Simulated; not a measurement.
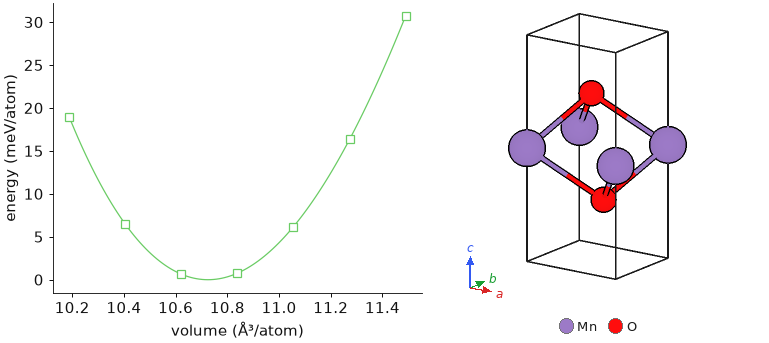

Plotted: energy against volume for MnO₂, space group P-3m1 (No. 164). The conventional cell is drawn beside the plot.

Cell as given: a = 2.857 Å, b = 2.857 Å, c = 4.601 Å, α = 90.00°, β = 90.00°, γ = 120.00°; 3 atoms.

Computed with an electronic-structure code: all-electron LAPW DFT, collinear spins; energies at scaled volumes of the given cell, shape and fractions fixed, counted from the fit's minimum, third-order Birch-Murnaghan fit. Level: PBEsol, collinear spin.

- k mesh: 11×11×6
- occupations: Fermi–Dirac
- smearing width: 0.05 eV
- potentials: all electron LAPW, scalar relativistic
- program settings: basis error eV/atom 0.002

This calculation gives: equilibrium volume 10.72 Å³/atom and bulk modulus 206 GPa.

Now the level changes from PBEsol to LDA. What happens?

The equilibrium volume falls from 10.72 to 10.39 Å³/atom (−3.1 %) and the bulk modulus rises from 206 to 226 GPa (+10 %).

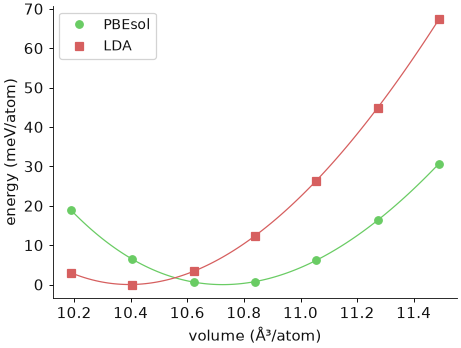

The two results together.

For both, limits of the calculation: the atomic fractions, and in a volume scan the shape, are frozen while scaling, which makes layered, chain and framework solids too stiff.

V0 and the bulk modulus come from third-order Birch–Murnaghan fits.

Wall time of the runs with 3 atoms in the input: PBEsol equation of state, 5 min; LDA equation of state, 5.2 min. They ran on 4 threads of Intel Xeon at 2.5 GHz (Skylake/Cascade Lake). The times give a sense of scale, and aren't a controlled comparison. The hosts were shared, so the times are rough. The program was a development build.
